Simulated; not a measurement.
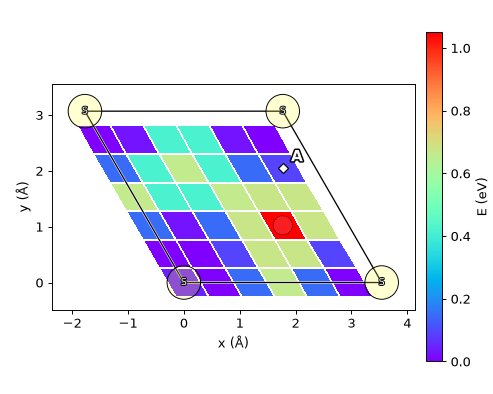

F on a two-dimensional sheet of PtS₂ (1T type) (3 atoms of substrate and one adsorbate in a 1 × 1 cell). F is moved over the surface cell; relaxed at each place: the height of the adsorbate's atoms; substrate rigid; the origin of the map has the adsorbate above S3. Places are given modulo a cell vector. The map is drawn in real space over the plane of the surface. The grid has 6 × 6 points; 10 points were computed and 26 follow by symmetry. Energies: eV, counted from the lowest grid point. Energies and slopes of some neighbouring points disagree (a jump in structure or state, or too coarse a mesh). The magnetic moment jumps between some neighbouring points. With one adsorbate in each 1 × 1 cell, its nearest image is 3.5 Å away, so neighbouring adsorbates interact. Method: DFT PBE+D3(BJ), scalar-relativistic, plane waves, PAW. Settings: cutoff 420 eV, k-mesh 9×9×1, gaussian smearing 0.05 eV, spin-polarised.

In the figure: one coloured cell a grid point, labelled circles for the atoms of the top layer and small ones for the second layer, the outline of one cell of the plane, the point A.

Is A at rest? If not, where is it pushed?

Answer. A, at (5/6, 4/6) of the cell vectors, is not a stationary point. The computed force is 0.61 eV/Å in the plane, pointing up in the picture (components 0.00 and 0.61 eV/Å).

PAW datasets: the set soft_1.

A run of the calculation behind this (4 atoms in its input) took 26 min of wall time on one thread of Arm Neoverse V2. Launch command: `dft run input.yaml --threads 1 --pin off --max-ram 3072MiB --backend cpu --events-out ev --progress --plain --runs-dir out`. The host was shared, and the program was a development build.
